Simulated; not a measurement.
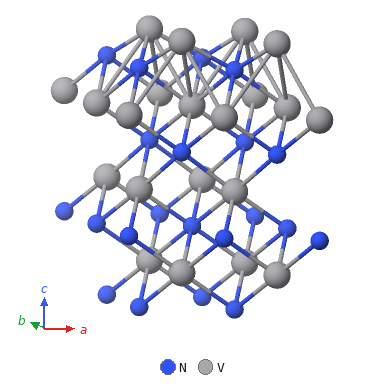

System: B on a slab of content VN. The picture shows the clean slab (repeated in the plane, vacuum cut away).

Starting cell:
```
CELL_PARAMETERS angstrom
2.87990 0.00000 0.00000
-1.44000 2.49410 0.00000
0.00000 0.00000 25.23010
ATOMIC_POSITIONS crystal
N 0.33333 0.66667 0.33690
V 0.66667 0.33333 0.38350
N 0.00000 0.00000 0.43010
V 0.33333 0.66667 0.47670
N 0.66667 0.33333 0.52672
V 0.00000 0.00000 0.57354
N 0.33333 0.66667 0.62117
V 0.66667 0.33333 0.65838
```

How it was computed, with an electronic-structure code: energy and height of an adatom over a grid of places on the top face of the given rigid slab, only its height relaxed, places count in fractions of the surface's own cell from its highest atom, energies count from the lowest place, plane waves with PAW datasets, Γ-centred k mesh. Level: PBEsol, no spin polarisation.

wave cutoff 420 eV; k mesh 12×12×1; occupations Gaussian; smearing width 0.1 eV; boundary dipole corrected; surface cell (1, 1).

Describe the result: the energy of the adatom over the surface cell, seen from above.

The lowest grid place is (0.333, 0.667) in fractions of the surface cell, with the adatom 1.39 Å high; the highest is (0, 0), 1.12 eV above it, at a height of 2.06 Å. The adsorption energy at the lowest place is −5.01 eV, counted from the clean slab and the free adsorbate.

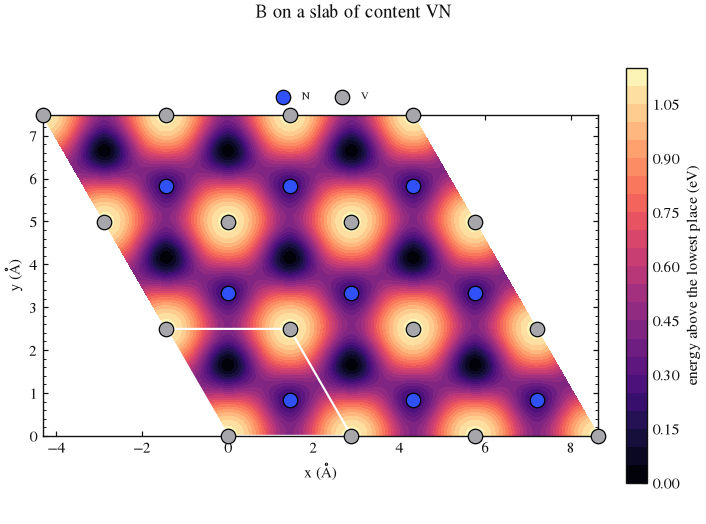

The map is interpolated from a 3×3 grid and repeated; circles mark the atoms within 1 Å of the top, the white lines the surface cell, whose origin is the highest atom.

Keep in mind: no spin polarisation, a magnetic state may lie lower; xc potential rough in thin density.

Cost: 5 timed runs behind this (PBEsol relaxation; inputs of 8 to 9 atoms) needed 17 to 82 s of wall time each (median 18 s), on 2 to 4 threads of Intel Xeon 6975P-C (Granite Rapids) or Intel Xeon Platinum 8259CL (Skylake/Cascade Lake). Launch command of the longest: `dft run input.yaml --threads 2 --pin off --max-ram 5120MiB --backend cpu --events-out ev --progress --plain --runs-dir out`. The hosts were shared, so the times are rough. The program was a development build.
